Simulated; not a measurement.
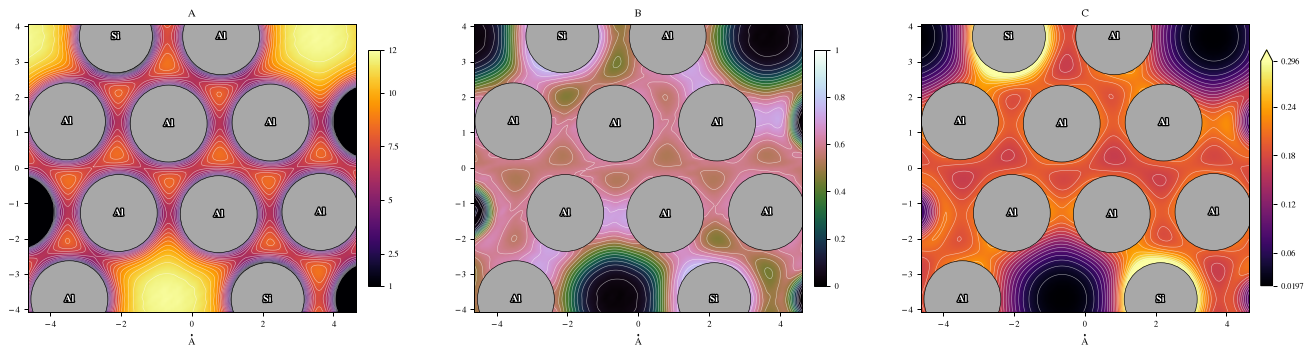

Al25Si (cell with a defect): 3 fields on the (010) plane of the calculation cell, with unlabelled colour scales. Grey discs cover the atomic cores.

Computed without spin polarisation.

Computed with DFT PBE, scalar-relativistic, plane waves, PAW.

```xyz
26
Lattice="-6.0624 -6.0624 0.0000 -6.0624 0.0000 -6.0624 0.0000 -6.0624 -6.0624" Properties=species:S:1:pos:R:3 pbc="T T T"
Si   -8.0402   -8.0402   -8.0833
Al   -4.0800   -4.0800   -8.0833
Al   -6.0766   -8.0474   -6.1273
Al   -4.0777   -6.0557   -6.0897
Al   -8.0693  -10.1191   -6.0901
Al   -4.0566   -8.0693   -4.0139
Al   -8.0474   -6.0766  -10.0391
Al   -6.0557   -4.0777  -10.0768
Al   -8.0474   -6.0766   -6.1273
Al   -6.0557   -4.0777   -6.0897
Al  -10.1191   -8.0693   -6.0901
Al   -6.0570   -6.0570   -4.0536
Al   -4.0649   -4.0649   -4.0385
Al   -8.0640   -8.0640   -4.0473
Al   -4.0496   -6.0673   -2.0208
Al   -8.0558   -4.0635   -8.0832
Al  -12.1127   -8.0781   -8.0832
Al   -8.0693   -4.0566   -4.0139
Al   -6.0766   -8.0474  -10.0391
Al   -4.0777   -6.0557  -10.0768
Al   -6.0673   -4.0496   -2.0208
Al   -4.0635   -8.0558   -8.0832
Al   -8.0781  -12.1127   -8.0832
Al   -4.0649   -4.0649   -0.0030
Al   -8.0640   -8.0640  -12.1192
Al   -6.0570   -6.0570  -12.1130
```

**The panels show electron localisation function, electrostatic potential energy of an electron and valence pseudo-density in some order. Assign them.**

Panel A: electrostatic potential energy of an electron (low next to the atoms, rising into the space between them). Panel B: electron localisation function. Panel C: valence pseudo-density. From the grid: Al–Si (2.77 Å): the density is about 0.25 e/Å³ at the midpoint; the ELF peaks at about 0.80 in the valence shell of Si, 1.0 Å from its nucleus, and is about 0.65 at the midpoint. Al–Al (2.81 Å): the density is about 0.22 e/Å³ at the midpoint; the ELF peaks at about 0.70 between the atoms.

Cost: a run of the PBE relaxation behind this (26 atoms in its input) took 25 s on 4 threads of Arm Neoverse V2, with a peak memory of 0.98 GiB. The command was `dft run input.yaml --threads 4 --pin off --max-ram 8192MiB --backend cpu --events-out ev --progress --plain --runs-dir out`. The host was shared, so the time is rough. The program was a development build.
